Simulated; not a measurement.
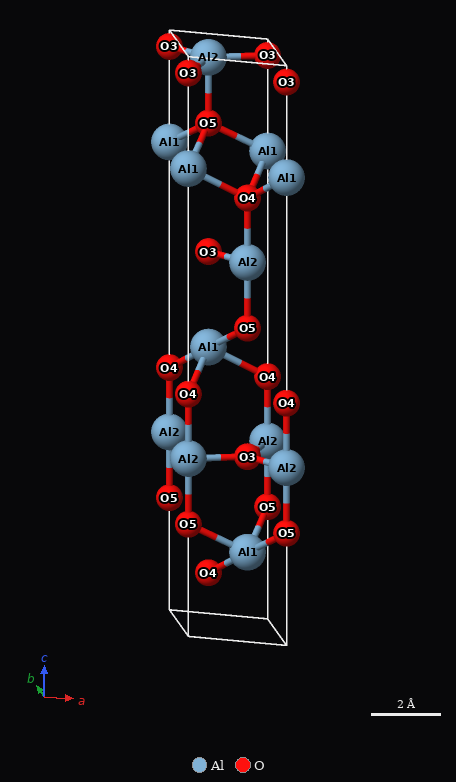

The structure as given in the input (ball-and-stick view of the cell 3 times as large as that of the calculation, set on its symmetry axes, seen slightly off an axis; atoms are numbered from 1 in the order of the input).

# Two runs on Al₂O₃

System: Al₂O₃ (5 atoms in the cell).
Method of run 1: DFT LDA, scalar-relativistic, plane waves, PAW, no spin polarisation.

The structure derives from a Materials Project entry. Text and figures count atoms from 1; the logs count them from 0 in places.

**Input file, run 1**
```yaml
crystal:
  lattice:
    - [1.5173981274, 0.8760702173, 5.8350819576]
    - [-1.5173981274, 0.8760702173, 5.8350819576]
    - [0.0, -1.7521404346, 5.8350819576]
  atoms:
    - { symbol: Al, position: [0.8070510711, 0.8070510711, 0.8070510711] }
    - { symbol: Al, position: [0.3068118166, 0.3068118166, 0.3068118166] }
    - { symbol: O, position: [0.9718033348, 0.9718033348, 0.9718033348] }
    - { symbol: O, position: [0.4178720002, 0.4178720002, 0.4178720002] }
    - { symbol: O, position: [0.1934607572, 0.1934607572, 0.1934607572] }
basis:
  ecutwfc: 420
kpoints:
  mp_grid: { grid: [12, 12, 12] }
  band_path:
    path:
      - [[0.0, 0.0, 0.0], [-0.5, -0.5, -0.5], [-0.5, -0.18169437, -0.81830563]]
      - [[-0.18169437, 0.18169437, -0.5], [0.0, 0.0, -0.5], [0.0, 0.0, 0.0], [0.0, 0.34084719, -0.34084719]]
      - [[-0.34084719, 0.0, -0.65915281], [-0.5, 0.0, -0.5], [0.0, 0.0, 0.0]]
    npoints: 14
hamiltonian:
  xc: lda
scf:
  occupations: { method: gaussian, width: 0.02 }
  n_extra_bands: 12
output:
  forces: true
  stress: true
  eigenvalues: true
  populations: true
  dos: { projected: true, de: 0.02, nscf_kmesh: { grid: [18, 18, 18] } }
  bader: true
  write_density: true
  write_potential: true
  elf: true
  volumetric_format: npy
```

Command:
```bash
dft run input.yaml --threads 1 --pin off --max-ram 2560MiB --backend cpu --events-out ev --progress --plain --runs-dir out
```

Hardware: 1 thread of Intel Xeon @ 2.50GHz (Skylake/Cascade Lake), 189 GiB of memory available, shared host.

**Output, shortened to warnings, some set-up lines, iterations and results (run 1)**
```
Basis set: ecut = 420 eV, 895 PW (Γ), FFT grids on a1−a2, a2, −a2+a3
Symmetry: 6 space group operations
k-points: 189 of 1728 (time reversal used)
Initial density: superposition of atomic densities (neutral atoms: chi_scale 0, normalization atom), corrected by the library's trained network
[...]
SCF iter   1: F=—  HF=-2699.297861 eV  |F-HF|=—  |Δ(HF+E_count)|=         —  Δρ=1.54e-2  dr2=1.00e-1  ethr=1.77e-3  ⟨swp⟩=6.1  Hψ=24984  notcnv=0  defer=36
SCF iter   2: F=—  HF=-2699.271182 eV  |F-HF|=—  |Δ(HF+E_count)|=   2.67e-2  Δρ=4.70e-3  dr2=1.05e-2  ethr=4.17e-4  ⟨swp⟩=2.0  Hψ=7310  notcnv=0  defer=990
SCF iter   3: F=—  HF=-2699.268132 eV  |F-HF|=—  |Δ(HF+E_count)|=   3.05e-3  Δρ=8.13e-4  dr2=1.61e-4  ethr=4.36e-5  ⟨swp⟩=2.4  Hψ=6351  notcnv=0  defer=1004
SCF iter   4: F=—  HF=-2699.268074 eV  |F-HF|=—  |Δ(HF+E_count)|=   5.75e-5  Δρ=8.88e-5  dr2=2.70e-6  ethr=6.70e-7  ⟨swp⟩=2.4  Hψ=5836  notcnv=0  defer=1004
SCF iter   5: F=—  HF=-2699.268074 eV  |F-HF|=—  |Δ(HF+E_count)|=   2.27e-8  Δρ=2.06e-5  dr2=2.53e-7  ethr=1.13e-8  ⟨swp⟩=2.0  Hψ=5138  notcnv=0  defer=1004
SCF iter   6: F=-2699.268074 eV  HF=-2699.268074 eV  |F-HF|=2.09e-8  |Δ(HF+E_count)|=   1.01e-7  Δρ=7.79e-6  dr2=2.45e-8  ethr=4.17e-10  ⟨swp⟩=11.3  Hψ=28267  notcnv=0
SCF 1 converged in 6 iterations: F = -2699.268074 eV  dr2 = 2.45e-8
NSCF: frozen V_eff on 101 k-points
NSCF: frozen V_eff on 580 k-points
SCF converged after 6 iterations
Free energy (F): -2699.268074 eV
Harris-Foulkes:  -2699.268074 eV  (|F-HF|=2.09e-8)
Internal energy: -2699.268074 eV  (E = F + TS)
E sigma→0 (E₀):  -2699.268074 eV
Fermi energy:    9.031675 eV
--- Per-component energies (eV) ---
  E_band       = 5.231715
  E_kinetic    = 582.628478
  E_local      = -1049.024329  (includes V_loc(G=0)·N_el)
  E_nonlocal   = 169.057741
  E_hartree    = 383.098344
  E_xc         = -300.091793
  E_vxc        = -343.513297  (∫ρ·V_xc dr)
  E_paw        = -1329.477264  (= ΣΔE_a)
  E_vpaw       = -120.118325  (= ΣTr[D̂ρ^β])
  E_aug_tail   = 0.007713  (compensation charges beyond the density's cutoff)
  E_ewald      = -1155.869162
  E_core_change = 0.402198  (= ΣΔE_core)
  E_smearing   = -0.000000  (= −TS)
  E_closure    = -0.000000  (closes the sum)
  Σ components = -2699.268074   (vs F -2699.268074, Δ=0.00e0)
--- Forces (eV/Å), atoms counted from 1 ---
  atom   1  Al     0.00000000    -0.00000000     0.00232313
  atom   2  Al    -0.00000000     0.00000000     0.00557743
  atom   3  O     -0.00000000     0.00000000     0.01000183
  atom   4  O      0.00000000    -0.00000000     0.06251625
  atom   5  O      0.00000000     0.00000000    -0.08044733
  max |Σ_I F_I| component: 2.87e-5 eV/Å
--- Stress (GPa, compression-positive) ---
      -10.992500       0.000000       0.000000
        0.000000     -10.992500       0.000000
        0.000000       0.000000     -10.650614
  P = ⅓ Tr σ = -10.8785 GPa (-108.785 kbar)
--- Löwdin populations: 5 sites ---
  site symbol       q [e]
     0     Al      1.7937
     1     Al      1.7148
     2      O      6.8125
     3      O      6.7406
     4      O      6.7523
  spilling = 0.007757 (of n_electrons = 24.000000)
--- Bader charges: 5 sites ---
  site symbol  charge [e]  shift [e]
     0     Al      2.5005     0.0012
     1     Al      2.5222     0.0021
     2      O     -1.6914     0.0018
     3      O     -1.6651     0.0007
     4      O     -1.6661     0.0008
  estimated error of the sums over rays = 4.7e-4 e
```

Run 2 used a changed input.

**The two runs side by side**

| quantity | run 1 | run 2 |
| --- | --- | --- |
| outcome | converged | converged |
| free energy per atom (eV) | −539.8536 | −556.8699 |
| gap on the mesh (eV) | 3.92 | 4.01 |
| pressure (GPa) | −10.88 | 0.02 |
| largest force (eV/Å) | 0.080 | 0.001 |
| SCF iterations | 6 | 6 |
| irreducible k-points | 189 | 189 |
| plane waves at Γ | 895 | 895 |
| wall time (shared host) | 3.3 min | 3.3 min |

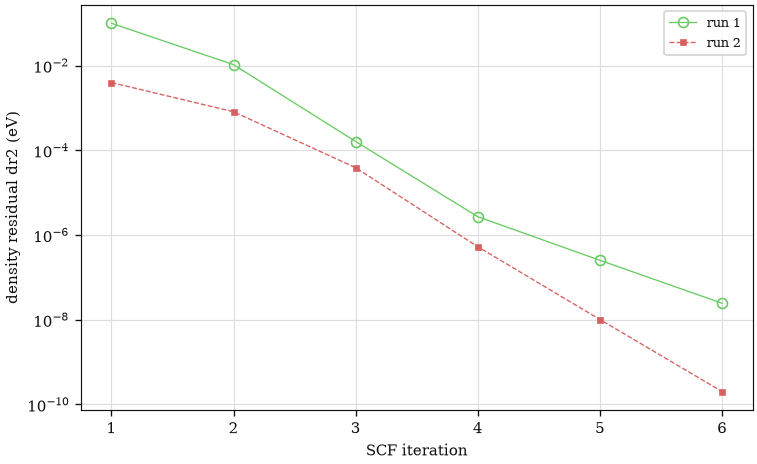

Convergence of the two runs: density residual dr2 against the SCF iteration. Run 1 takes 6 iterations in all, and run 2 takes 6.

Which change of the input explains these differences?

The change (lines with − go, lines with + come):
```diff
-  xc: lda
+  xc: pbe
```

The total energies belong to different methods, so their difference says nothing on which is more stable or more accurate. The gap on the mesh goes from 3.92 to 4.01 eV. The pressure goes from −10.88 to 0.02 GPa. The largest force goes from 0.080 to 0.001 eV/Å. The functional changes from LDA to PBE. Along LDA, PBEsol, PBE and RPBE the binding weakens and the preferred volume grows, so the same cell is under more pressure with the later ones. The number of SCF iterations is the same.

**Output, shortened to warnings, some set-up lines, iterations and results (run 2)**
```
Basis set: ecut = 420 eV, 895 PW (Γ), FFT grids on a1−a2, a2, −a2+a3, exchange–correlation on 48×90×48 points (8 copies of the dense FFT grid, shifted against one another)
Symmetry: 6 space group operations
k-points: 189 of 1728 (time reversal used)
Initial density: superposition of atomic densities (neutral atoms: chi_scale 0, normalization atom), corrected by the library's trained network
[...]
SCF iter   1: F=—  HF=-2784.349670 eV  |F-HF|=—  |Δ(HF+E_count)|=         —  Δρ=2.36e-3  dr2=3.98e-3  ethr=1.77e-3  ⟨swp⟩=6.1  Hψ=24923  notcnv=0  defer=30
SCF iter   2: F=—  HF=-2784.349501 eV  |F-HF|=—  |Δ(HF+E_count)|=   1.70e-4  Δρ=1.11e-3  dr2=8.12e-4  ethr=1.66e-5  ⟨swp⟩=2.2  Hψ=8300  notcnv=0  defer=1003
SCF iter   3: F=—  HF=-2784.349544 eV  |F-HF|=—  |Δ(HF+E_count)|=   4.38e-5  Δρ=2.61e-4  dr2=3.88e-5  ethr=3.38e-6  ⟨swp⟩=2.8  Hψ=6261  notcnv=0  defer=1003
SCF iter   4: F=—  HF=-2784.349521 eV  |F-HF|=—  |Δ(HF+E_count)|=   2.35e-5  Δρ=4.17e-5  dr2=5.27e-7  ethr=1.62e-7  ⟨swp⟩=2.7  Hψ=5643  notcnv=0  defer=1003
SCF iter   5: F=-2784.349521 eV  HF=-2784.349521 eV  |F-HF|=5.80e-9  |Δ(HF+E_count)|=   4.63e-8  Δρ=6.90e-6  dr2=1.01e-8  ethr=2.20e-9  ⟨swp⟩=2.7  Hψ=5321  notcnv=0  …
SCF iter   6: F=-2784.349521 eV  HF=-2784.349521 eV  |F-HF|=8.96e-11  |Δ(HF+E_count)|=   7.77e-9  Δρ=9.47e-7  dr2=2.01e-10  ethr=4.21e-11  ⟨swp⟩=8.1  Hψ=26609  notcnv=0
SCF 1 converged in 6 iterations: F = -2784.349521 eV  dr2 = 2.01e-10
NSCF: frozen V_eff on 101 k-points
NSCF: frozen V_eff on 580 k-points
SCF converged after 6 iterations
Free energy (F): -2784.349521 eV
Harris-Foulkes:  -2784.349521 eV  (|F-HF|=8.96e-11)
Internal energy: -2784.349521 eV  (E = F + TS)
E sigma→0 (E₀):  -2784.349521 eV
Fermi energy:    9.421139 eV
--- Per-component energies (eV) ---
  E_band       = 12.582414
  E_kinetic    = 587.103097
  E_local      = -1049.945973  (includes V_loc(G=0)·N_el)
  E_nonlocal   = 162.127176
  E_hartree    = 388.030273
  E_xc         = -305.312776
  E_vxc        = -346.505855  (∫ρ·V_xc dr)
  E_paw        = -1410.489730  (= ΣΔE_a)
  E_vpaw       = -116.264194  (= ΣTr[D̂ρ^β])
  E_aug_tail   = 0.007573  (compensation charges beyond the density's cutoff)
  E_ewald      = -1155.869162
  E_smearing   = -0.000000  (= −TS)
  E_closure    = -0.000000  (closes the sum)
  Σ components = -2784.349521   (vs F -2784.349521, Δ=0.00e0)
--- Forces (eV/Å), atoms counted from 1 ---
  atom   1  Al     0.00000000    -0.00000000    -0.00094673
  atom   2  Al     0.00000000     0.00000000     0.00099696
  atom   3  O      0.00000000     0.00000000     0.00023532
  atom   4  O      0.00000000    -0.00000000    -0.00039302
  atom   5  O      0.00000000     0.00000000     0.00008526
  max |Σ_I F_I| component: 2.22e-5 eV/Å
--- Stress (GPa, compression-positive) ---
        0.016866       0.000000       0.000000
        0.000000       0.016866      -0.000000
        0.000000      -0.000000       0.027056
  P = ⅓ Tr σ = 0.0203 GPa (0.203 kbar)
--- Löwdin populations: 5 sites ---
  site symbol       q [e]
     0     Al      1.7535
     1     Al      1.6735
     2      O      6.8409
     3      O      6.7697
     4      O      6.7818
  spilling = 0.007523 (of n_electrons = 24.000000)
--- Bader charges: 5 sites ---
  site symbol  charge [e]  shift [e]
     0     Al      2.5250     0.0013
     1     Al      2.5447     0.0021
     2      O     -1.7053     0.0018
     3      O     -1.6818     0.0008
     4      O     -1.6827     0.0008
  estimated error of the sums over rays = 4.6e-4 e
```

For run 1: The cell is under a tension of 10.9 GPa at this level, so it is not at its volume of zero pressure.
